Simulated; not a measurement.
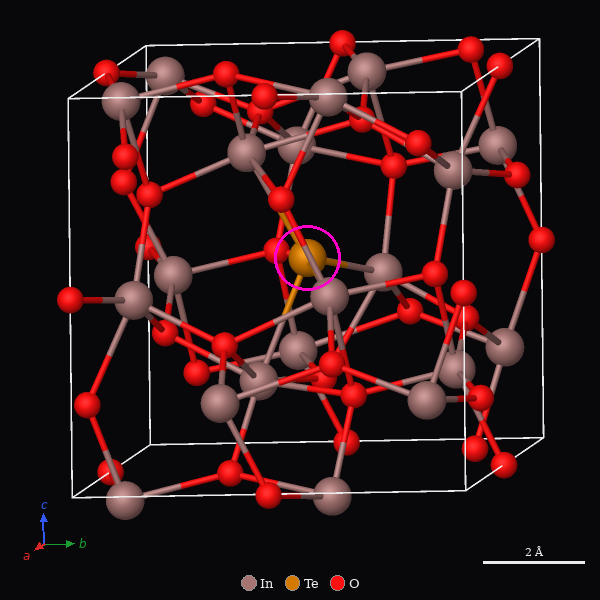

An orthographic ball-and-stick view of the structure, slightly off an axis. The lines enclose the supercell; boundary atoms appear with their images. The host is In2O3, in a cell of 40 sites, and the cell is neutral. A ring marks the defect's site.

What kind of defect was put in?

Tellurium on an oxygen site (a substitutional impurity). It is bonded to four In at about 2.5 to 2.6 Å. Some metal-metal contacts may not be counted.

The atoms were relaxed in the host's cell with DFT PBE, scalar-relativistic, plane waves, PAW.

The PBE relaxation behind this (40 atoms in its input) took 2.2 min of wall time on 8 threads of Arm Neoverse V1, with a peak memory of 2 GiB. The machine was shared, so the time is rough. The program was a development build.
